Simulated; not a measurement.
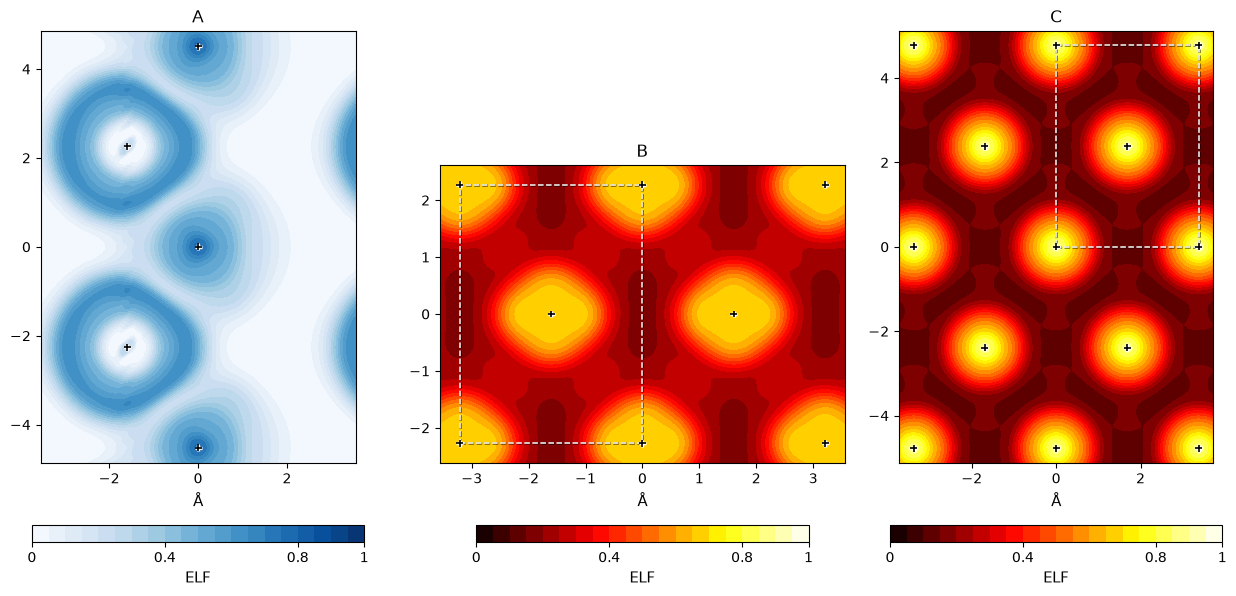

The ELF of 3 systems, each on a plane through atoms (crosses mark nuclei in the plane).

Method: Kohn-Sham DFT of a periodic cell, PBE0, built-in PAW.

System 1: Pt, the (101̄) plane of the conventional cell. Space group Im-3m; a cell that goes back to a database of computed crystals (as listed there, or changed since), not necessarily the ambient phase; computed pressure about −16 GPa in this cell.

```xyz
2
Lattice="3.2101 0.0000 0.0000 0.0000 3.2101 0.0000 0.0000 0.0000 3.2101" Properties=species:S:1:pos:R:3 pbc="T T T"
Pt    0.0000    0.0000    0.0000
Pt    1.6051    1.6051    1.6051
```

System 2: HgTe, the (110) plane of the conventional cell. Space group F-43m; computed pressure about 4 GPa in this cell.

```cif
data_structure
_symmetry_space_group_name_H-M 'P 1'
_symmetry_Int_Tables_number 1
_cell_length_a 6.3859
_cell_length_b 6.3859
_cell_length_c 6.3859
_cell_angle_alpha 90.000
_cell_angle_beta 90.000
_cell_angle_gamma 90.000
_cell_volume 260.41
loop_
_atom_site_label
_atom_site_type_symbol
_atom_site_fract_x
_atom_site_fract_y
_atom_site_fract_z
_atom_site_occupancy
Hg1 Hg 0.50000 0.50000 0.00000 1
Hg2 Hg 0.00000 0.50000 0.50000 1
Hg3 Hg 0.00000 0.00000 0.00000 1
Hg4 Hg 0.50000 0.00000 0.50000 1
Te1 Te 0.75000 0.75000 0.25000 1
Te2 Te 0.25000 0.75000 0.75000 1
Te3 Te 0.25000 0.25000 0.25000 1
Te4 Te 0.75000 0.25000 0.75000 1
```

System 3: Ag, the (011̄) plane of the conventional cell. Space group Im-3m; a cell that goes back to a database of computed crystals (as listed there, or changed since), not necessarily the ambient phase; computed pressure about −4 GPa in this cell.

```
CELL_PARAMETERS angstrom
3.37625 0.00000 0.00000
0.00000 3.37625 0.00000
0.00000 0.00000 3.37625
ATOMIC_POSITIONS crystal
Ag 0.00000 0.00000 0.00000
Ag 0.50000 0.50000 0.50000
```

### Match each panel to its system.

Panel A is system 2, HgTe: the plane holds Hg and Te. Hg–Te (2.77 Å): the ELF is about 0.45 at the midpoint and 0.25 at its lowest between the atoms. Panel B is system 1, Pt: the plane holds Pt. Pt–Pt (2.78 Å): the ELF is about 0.30 at the midpoint (no shared electron pair shows on this line). Panel C is system 3, Ag: the plane holds Ag. Ag–Ag (2.92 Å): the ELF is about 0.15 at the midpoint; no localised pair shows between them.

Run times: 3 timed runs behind this (PBE0 single point) took 13 to 50 s of wall time each, on 2 threads of Intel Xeon at 2.5 GHz (Skylake/Cascade Lake). Launch command: `dft run input.yaml --threads 2 --pin off --max-ram 5632MiB --backend cpu --events-out ev --progress --plain --runs-dir out`. The hosts were shared, and the program was a development build.
